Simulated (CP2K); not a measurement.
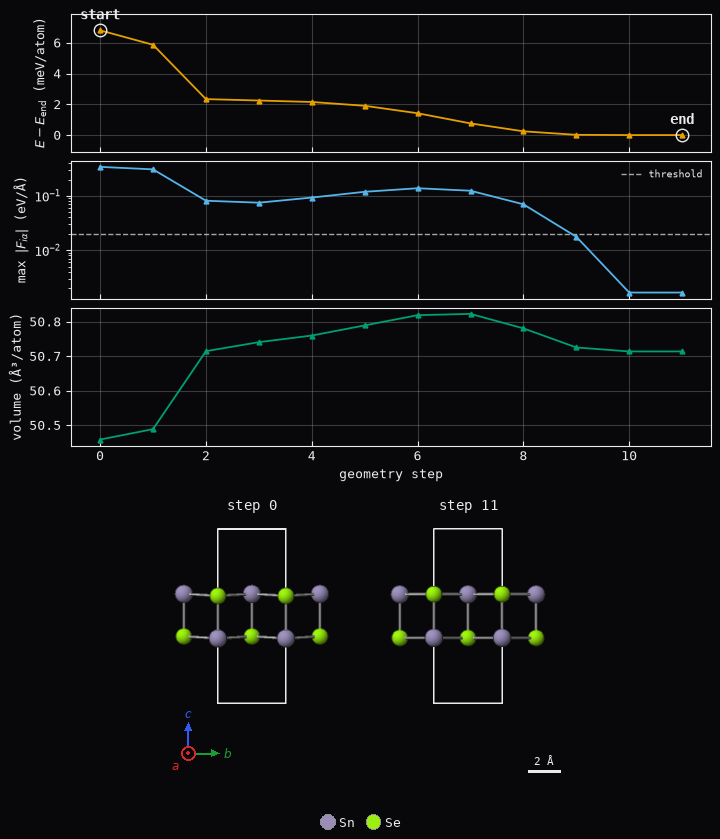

First and last geometry of a relaxation of a crystal of SnSe (set up in P4/nmm), with the history of the run. The picture is a ball-and-stick view of the cell of the calculation, seen along the a axis.

The run lets cell and atoms move.

Theory: Kohn-Sham DFT of a periodic cell, PBEsol, GTH-PBE with UZH-TZVP basis (CP2K).

The input:
```
&GLOBAL
  PROJECT snse_vcrelax
  RUN_TYPE CELL_OPT
  PRINT_LEVEL LOW
&END GLOBAL
&FORCE_EVAL
  METHOD QS
  STRESS_TENSOR ANALYTICAL
  &DFT
    BASIS_SET_FILE_NAME BASIS_MOLOPT_UZH
    POTENTIAL_FILE_NAME POTENTIAL_UZH
    &MGRID
      CUTOFF 450
      REL_CUTOFF 60
      NGRIDS 5
    &END MGRID
    &QS
      METHOD GPW
      EPS_DEFAULT 1.0E-9
      EXTRAPOLATION USE_PREV_P
    &END QS
    &KPOINTS
      SCHEME MONKHORST-PACK 5 5 2
      GAMMA_CENTERED T
    &END KPOINTS
    &SCF
      SCF_GUESS ATOMIC
      EPS_SCF 1.0E-6
      MAX_SCF 100
      ADDED_MOS 14
      CHOLESKY OFF
      EPS_EIGVAL 1.0E-7
      &DIAGONALIZATION ON
        ALGORITHM STANDARD
      &END DIAGONALIZATION
      &MIXING ON
        METHOD BROYDEN_MIXING
        ALPHA 0.4
        BETA 1.5
        NBUFFER 8
      &END MIXING
      &SMEAR ON
        METHOD FERMI_DIRAC
        ELECTRONIC_TEMPERATURE 1160.45
      &END SMEAR
    &END SCF
    &XC
      &XC_FUNCTIONAL
        &GGA_X_PBE_SOL
        &END GGA_X_PBE_SOL
        &GGA_C_PBE_SOL
        &END GGA_C_PBE_SOL
      &END XC_FUNCTIONAL
    &END XC
    &PRINT
      &KPOINTS ON
      &END KPOINTS
      &MULLIKEN ON
        &EACH
          CELL_OPT 0
        &END EACH
        ADD_LAST NUMERIC
      &END MULLIKEN
      &MO ON
        ENERGIES T
        OCCUPATION_NUMBERS T
        &EACH
          QS_SCF 0
          CELL_OPT 0
        &END EACH
        ADD_LAST NUMERIC
      &END MO
    &END PRINT
  &END DFT
  &SUBSYS
    &CELL
      A 4.2853274191 0.0000000000 0.0000000000
      B 0.0000000000 4.2853274191 0.0000000000
      C 0.0000000000 0.0000000000 10.9906921300
      PERIODIC XYZ
    &END CELL
    &COORD
      SCALED
      Sn  0.0000000000 0.5000000000 0.6277708900
      Sn  0.5000000000 0.0000000000 0.3722291100
      Se  0.0000000000 0.5000000000 0.3839605100
      Se  0.5000000000 0.0000000000 0.6160394900
    &END COORD
    &KIND Sn
      BASIS_SET TZVP-MOLOPT-PBE-GTH-q4
      POTENTIAL GTH-PBE-q4
    &END KIND
    &KIND Se
      BASIS_SET TZVP-MOLOPT-PBE-GTH-q6
      POTENTIAL GTH-PBE-q6
    &END KIND
    &PRINT
      &ATOMIC_COORDINATES ON
      &END ATOMIC_COORDINATES
      &CELL ON
      &END CELL
      &SYMMETRY ON
      &END SYMMETRY
    &END PRINT
  &END SUBSYS
  &PRINT
    &FORCES ON
    &END FORCES
    &STRESS_TENSOR ON
    &END STRESS_TENSOR
  &END PRINT
&END FORCE_EVAL
&MOTION
  &CELL_OPT
    OPTIMIZER BFGS
    MAX_ITER 40
    MAX_FORCE [eV*angstrom^-1] 0.02
    RMS_FORCE [eV*angstrom^-1] 0.02
    MAX_DR 1.0E-2
    RMS_DR 1.0E-2
    EXTERNAL_PRESSURE [bar] 0.0
    PRESSURE_TOLERANCE [bar] 500
    KEEP_SPACE_GROUP T
  &END CELL_OPT
  &PRINT
    &TRAJECTORY ON
    &END TRAJECTORY
    &CELL ON
    &END CELL
    &FORCES ON
    &END FORCES
    &STRESS ON
    &END STRESS
    &RESTART OFF
    &END RESTART
    &RESTART_HISTORY OFF
    &END RESTART_HISTORY
  &END PRINT
&END MOTION
```

Command:
```bash
OMP_NUM_THREADS=1 mpirun -n 4 cp2k.psmp -i snse_vcrelax.inp -o snse_vcrelax.out
```

Read the history and describe the run.

It converged. The energy falls by 6.8 meV per atom in 11 geometry steps. The largest force component goes from 0.34 to 0.0017 eV/Å. The largest moves relative to the cell, 0.10 Å, are those of Se atoms. By element the largest moves are Se 0.10 Å, Sn 0.04 Å. The volume changes by +0.5 %, with a = b 4.285 → 4.294 Å (+0.2 %), c 10.991 → 11.004 Å (+0.1 %). Some distances before and after: Se–Sn 2.680 → 2.746 Å. Among the angles between lasting bonds that change: Se–Sn–Se 175.1° → 179.6°, Sn–Se–Sn 175.1° → 179.6°, Se–Sn–Se 87.6° → 90.2°. The space group stays P4/nmm (No. 129).

| step | E − E(0), meV/atom | largest force component, eV/Å | pressure, GPa | volume, Å³/atom |
| --- | --- | --- | --- | --- |
| 0 | 0.00 | 0.3416 | 0.63 | 50.458 |
| 1 | -0.94 | 0.3074 | 0.55 | 50.488 |
| 2 | -4.47 | 0.0813 | 0.03 | 50.714 |
| 3 | -4.56 | 0.0748 | -0.03 | 50.741 |
| 4 | -4.65 | 0.0930 | -0.07 | 50.760 |
| 5 | -4.90 | 0.1188 | -0.14 | 50.789 |
| 6 | -5.39 | 0.1381 | -0.20 | 50.819 |
| 7 | -6.05 | 0.1243 | -0.21 | 50.823 |
| 8 | -6.56 | 0.0699 | -0.13 | 50.781 |
| 9 | -6.79 | 0.0176 | -0.01 | 50.725 |
| 10 | -6.81 | 0.0017 | 0.02 | 50.714 |
| 11 | -6.81 | 0.0017 |  | 50.714 |

Limits of the set-up: without a dispersion correction the spacing of layers or molecules that only dispersion holds together is unreliable.

Run time: the PBEsol cell relaxation behind this (4 atoms in its input) needed 53 s on 4 MPI ranks of Arm Neoverse V1. The host was shared with other jobs.
